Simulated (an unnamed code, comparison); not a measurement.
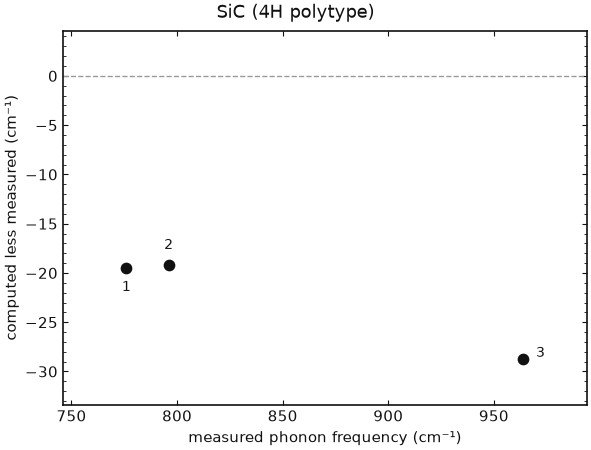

Method: density functional and related methods for the ideal system with static nuclei, beside a published experiment (unnamed code).

measurement temperature 300 K; method PBE; wave cutoff 420 eV; k mesh 12x12x4.

Cell as given: a = 3.076 Å, b = 3.076 Å, c = 10.071 Å, α = 90.00°, β = 90.00°, γ = 120.00°; 8 atoms.

Caption: Comparison of calculated and measured values of the phonon frequency for SiC (4H polytype), space group P6_3mc (No. 186). The deviations are plotted against the measured values. Points: 1 = E2 no.3; 2 = E1 no.3; 3 = A1 no.3 (LO).

The measurement: micro-Raman, 325 nm excitation; film.

Where a cell is printed it is the start; the values come from the cell relaxed at the level named.

The mean deviation, computed less measured, is −22.5 cm⁻¹ and the mean absolute deviation 22.5 cm⁻¹; every computed value is too low. The largest miss is that of A1 no.3 (LO): 935.2 computed against 964.0 cm⁻¹ measured. The values, computed (measured): E2 no.3 756.5 (776.0); E1 no.3 776.8 (796.0); A1 no.3 (LO) 935.2 (964.0).

Note: about the measurement of E2 no.3: Typical spectrum of an epilayer containing triangular defects; points A and B are described together; same mode: the 4H folded TO line at 776 cm⁻¹ is the E2 mode, and only E2 no. 3 of the upper E2 pair has notable Raman activity; room temperature against static nuclei; about the measurement of E1 no.3: Overlaps the 3C-SiC TO peak at the same wavenumber; intensity rises in the triangular-defect region with 3C inclusions; same mode: the upper planar FTO line of 4H is the E1 (TO) mode, the only strong one of that symmetry; a 3C inclusion may add to the peak at the same wavenumber; about the measurement of A1 no.3 (LO): Typical spectrum of an epilayer containing triangular defects; LO mode may shift through plasmon coupling with doping; same mode: the FLO line of a c-axis epilayer is the A1 (LO) mode; light nitrogen doping should shift it little by plasmon coupling.

Notes kept with the whole set of runs made for this paper; some concern runs or levels that aren't shown here:
- Warning in the output of PBE, cutoff lowered to 240 eV gamma on 12×12×4: Warning: basis.ecutwfc = 240 eV is below the records' recommended 420 eV, and the density's cutoff is lower with it unless basis.ecutrho_ratio is high enough to keep the records' density cutoff: compare with a run at a higher cutoff
- The levels marked 'coarse k mesh' or 'cutoff lowered' are unconverged on purpose, to show what the saving costs.
- The runs used are flagged as follows: the cutoff lies below the one recommended for the datasets (PBE, cutoff lowered to 240 eV gamma on 12×12×4).

Run times: 10 of the runs behind this (unnamed code) took 8.1 s to 30 min of wall time each (median 1.7 min), on 1 to 4 threads of various Arm Neoverse and Intel Xeon processors. Among them: PBE cell relaxation (3 runs, 8 atoms), 8.1 to 39 s each on 1 to 2 threads; PBE phonon run (3 runs), 2.9 to 25 min each on 1 to 2 threads. Launch command of the longest: `dft run input.yaml --threads 2 --pin off --max-ram 5120MiB --backend cpu --events-out ev --progress --plain --runs-dir out`. The times give a sense of scale, and aren't a controlled comparison. The hosts were shared, and the unnamed code was a development build.
